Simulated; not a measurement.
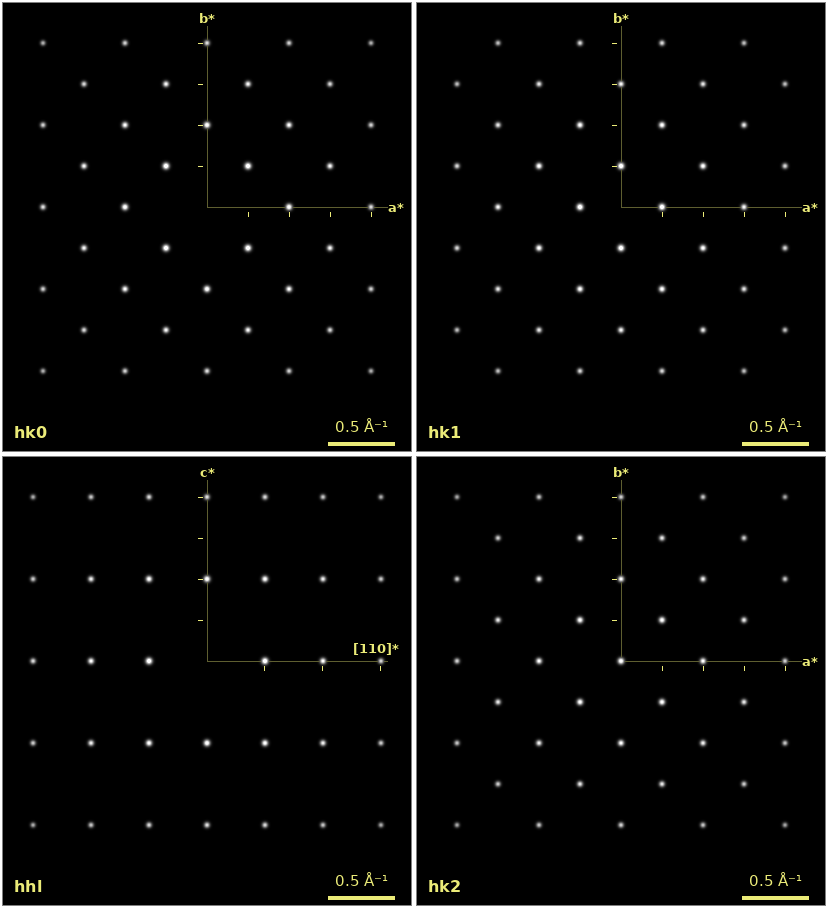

Simulated precession-type sections (X-rays; kinematic intensities, B = 0.5 Å²). The ticks mark integer indices of the conventional cell.

The compound is W. Structure: the geometry relaxed with DFT, PAW plane waves, pbe.

**What cell do the layers give?**

a* = 0.314, b* = 0.314, c* = 0.314 Å⁻¹; the cell is cubic with a = 3.18 Å.

**Which reflection conditions do the layers show?**

Reflections are present only under these conditions. hkl: h + k + l = 2n; hk0: h + k = 2n; hhl: l = 2n; h00: h = 2n. The lattice is body-centred (I).

**Which space groups fit?**

The intensities have Laue symmetry m-3m (the hk0 layer shows 4mm, hk1 shows 4mm). With these conditions the candidates are I432 (No. 211), I-43m (No. 217), Im-3m (No. 229). Diffraction geometry alone does not choose among them; the structure has Im-3m.

Cost: the run behind this (2 atoms in its input) took 11 s on 2 threads (processor not recorded). Launch command: `dft run input.yaml --threads 2 --pin off --max-ram 2560MiB --backend cpu --events-out ev --progress --plain --runs-dir out`. The program was a development build.
